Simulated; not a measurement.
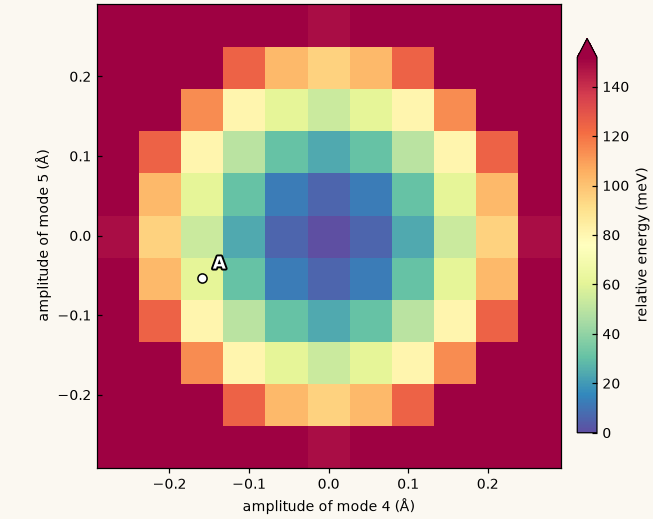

Na2Te (Fm-3m, No. 225; 3 atoms in the cell). The energy is mapped over two normal modes frozen in (zone-centre modes of the 3-atom cell of this scan). The first coordinate is: amplitude of mode 4 (136 cm⁻¹), largest displacement; the second: amplitude of mode 5 (136 cm⁻¹), largest displacement. Nothing is relaxed (the cell and all other modes fixed). Grid: 11 × 11 points; 21 points were computed and 100 follow by symmetry. Points are written as (first, second). All energies are given in meV per cell relative to the lowest grid point. The cutoff or the k-mesh is coarse on purpose, so the values aren't converged. The calculation used DFT PBEsol, scalar-relativistic, plane waves, PAW. Settings: cutoff 340 eV, k-mesh 8×8×8, gaussian smearing 0.05 eV, no spin polarisation.

In the figure: one coloured cell a grid point, one colour for all values above the top of the scale, the point A.

### Is A at rest? If not, where is it pushed?

A, at (−0.159 Å, −0.053 Å), is not a stationary point. The computed force is 680 meV for each Å towards larger values of the first coordinate and 250 meV for each Å towards larger values of the second coordinate.

Cost: the run behind this (3 atoms in its input) took 3.6 min (wall time) on one thread of Intel Xeon Platinum 8375C (Ice Lake). The command was `dft run input.yaml --threads 1 --pin off --max-ram 2048MiB --backend cpu --events-out ev --progress --plain --runs-dir out`. The host was shared with other jobs. The program was a development build.
